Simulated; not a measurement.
Consider Al₈In₇Sb₁₇ (cell with a defect).

Input

```
crystal:
  lattice:
    - [-9.076637343, 0.0, 6.4307108725]
    - [0.0, 9.076637343, -6.4307108725]
    - [0.0, -9.076637343, -6.4307108725]
  atoms:
    - { symbol: Al, position: [0.0, 0.25, 0.75] }
    - { symbol: Al, position: [0.0, 0.0, 1.0] }
    - { symbol: Al, position: [0.0, 0.5, 0.5] }
    - { symbol: Al, position: [0.0, 0.75, 0.25] }
    - { symbol: Al, position: [0.5, 0.5, 0.0] }
    - { symbol: Al, position: [0.5, 0.75, 0.75] }
    - { symbol: Al, position: [0.5, 0.25, 0.25] }
    - { symbol: Al, position: [0.5, 0.0, 0.5] }
    - { symbol: Sb, position: [0.25, 0.75, 0.0] }
    - { symbol: In, position: [0.25, 0.5, 0.25] }
    - { symbol: In, position: [0.25, 0.0, 0.75] }
    - { symbol: In, position: [0.25, 0.25, 0.5] }
    - { symbol: In, position: [0.75, 0.0, 0.25] }
    - { symbol: In, position: [0.75, 0.25, 0.0] }
    - { symbol: In, position: [0.75, 0.75, 0.5] }
    - { symbol: In, position: [0.75, 0.5, 0.75] }
    - { symbol: Sb, position: [0.0, 0.7588067331, 0.0088067331] }
    - { symbol: Sb, position: [0.0, 0.5088067331, 0.2588067331] }
    - { symbol: Sb, position: [0.0, 0.0088067331, 0.7588067331] }
    - { symbol: Sb, position: [0.0, 0.2588067331, 0.5088067331] }
    - { symbol: Sb, position: [0.5, 0.0088067331, 0.2588067331] }
    - { symbol: Sb, position: [0.5, 0.2588067331, 0.0088067331] }
    - { symbol: Sb, position: [0.5, 0.7588067331, 0.5088067331] }
    - { symbol: Sb, position: [0.5, 0.5088067331, 0.7588067331] }
    - { symbol: Sb, position: [0.25, 0.7411932669, 0.7411932669] }
    - { symbol: Sb, position: [0.25, 0.4911932669, 0.9911932669] }
    - { symbol: Sb, position: [0.25, 0.9911932669, 0.4911932669] }
    - { symbol: Sb, position: [0.25, 0.2411932669, 0.2411932669] }
    - { symbol: Sb, position: [0.75, 0.9911932669, 0.9911932669] }
    - { symbol: Sb, position: [0.75, 0.2411932669, 0.7411932669] }
    - { symbol: Sb, position: [0.75, 0.7411932669, 0.2411932669] }
    - { symbol: Sb, position: [0.75, 0.4911932669, 0.4911932669] }
  host:
    lattice:
      - [4.5383186715, 0.0, 0.0]
      - [0.0, 4.5383186715, 0.0]
      - [0.0, 0.0, 6.4307108725]
    atoms:
      - { symbol: Al, position: [0.0, 0.0, 0.0] }
      - { symbol: In, position: [0.5, 0.5, 0.5] }
      - { symbol: Sb, position: [0.0, 0.5, 0.2323865338] }
      - { symbol: Sb, position: [0.5, 0.0, 0.7676134662] }
basis:
  ecutwfc: 420
  xc_grid: 2
kpoints:
  mp_grid: { grid: [2, 2, 2], shift: [0.0, 0.0, 0.0] }
hamiltonian:
  xc: pbe
scf:
  occupations: { method: gaussian, width: 0.02 }
output:
  forces: true
  stress: false
  eigenvalues: true
  charged_corrections:
    defect_position: [0.25, 0.75, 0.0]
    epsilon: [[18.0148, 0.0, 0.0], [0.0, 18.0148, 0.0], [0.0, 0.0, 16.9512]]
  write_density: true
  write_potential: true
  elf: true
  volumetric_format: npy
relax:
  adjacent_minimum: "off"
  f_tol: 0.025
  max_steps: 45
```

Command:

```sh
dft run input.yaml --threads 4 --pin off --max-ram 10240MiB --backend cpu --events-out ev --progress --plain --runs-dir out
```

The fields are those of the run's last geometry, not of the input's.

Computed with an electronic-structure code, DFT PBE, scalar-relativistic, plane waves, PAW.

**What can the converged valence pseudo-density and electron localisation function tell about the bonding?**

Al–Sb (2.71 Å): ρ is about 0.38 e/Å³ halfway; the ELF peaks at about 0.90 between the atoms.
In–Sb (2.84 Å): ρ at the midpoint is about 0.34 e/Å³; the ELF peaks at about 0.65 between the atoms.
Sb–Sb (2.97 Å): the density is about 0.32 e/Å³ at the midpoint; the ELF peaks at about 0.65 between the atoms.

**Metal or insulator at this level of theory?**

It has no gap at the Fermi level at this level of theory.

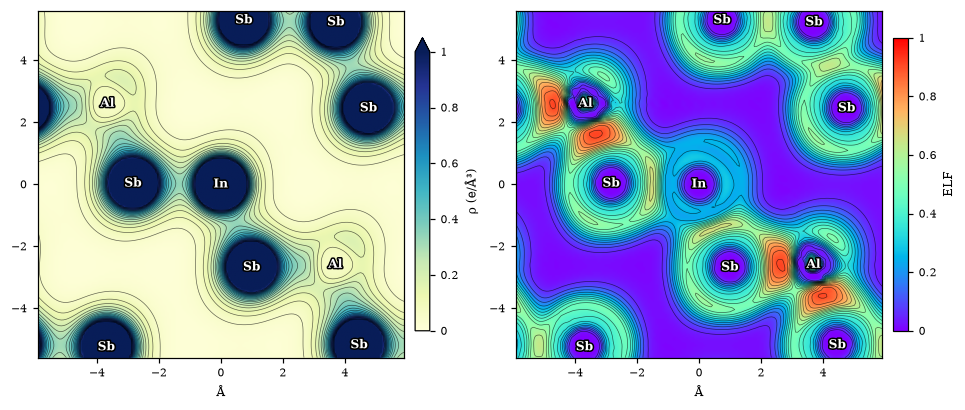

Computed valence pseudo-density and electron localisation function on the (010) plane of the calculation cell, in this order. 

In a PAW calculation such maps are meaningful between the atoms, not at the nuclei.

Run time: the PBE relaxation behind this (32 atoms in its input) took 2.6 min of wall time on 4 threads of Intel Xeon at 2.5 GHz (Skylake/Cascade Lake), with a peak memory of 4.3 GiB. The machine was shared, so the time is rough. The program was a development build.
